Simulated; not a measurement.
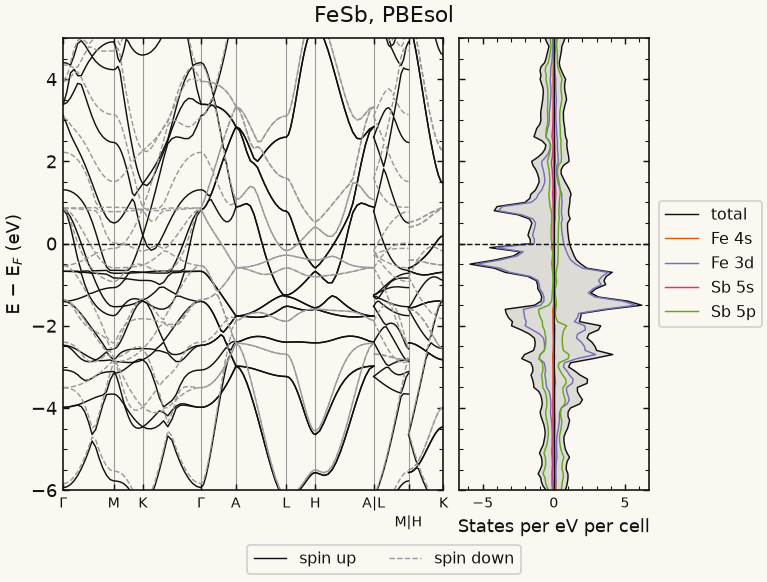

Band structure and density of states of FeSb, space group P6_3/mmc (No. 194), 4 atoms in the cell. Level of theory: DFT PBEsol, scalar-relativistic, plane waves, PAW, spin-polarised, 12×12×8 k mesh, 420 eV cutoff. Energies are counted from the Fermi level. The partial curves are projected on Löwdin-orthogonalised atomic shells. Spin-down states are drawn negative.

A metal: 4 spin-up and 4 spin-down bands cross the Fermi level along this path. Bands cross the Fermi level on every line of the path. At L the nearest levels lie 0.17 eV below and 0.79 eV above the Fermi level. The density of states at the Fermi level isn't well fixed here: it changes fast, and within 0.3 eV it runs from 2.7 to 5.7 per eV and cell.

Time and hardware: a run of the calculation behind this (4 atoms in its input, 2 SCF iterations) took 4 min on one thread of Intel Xeon at 2.5 GHz (Skylake/Cascade Lake), with a peak memory of 0.84 GiB. The host was shared, and the program was a development build.
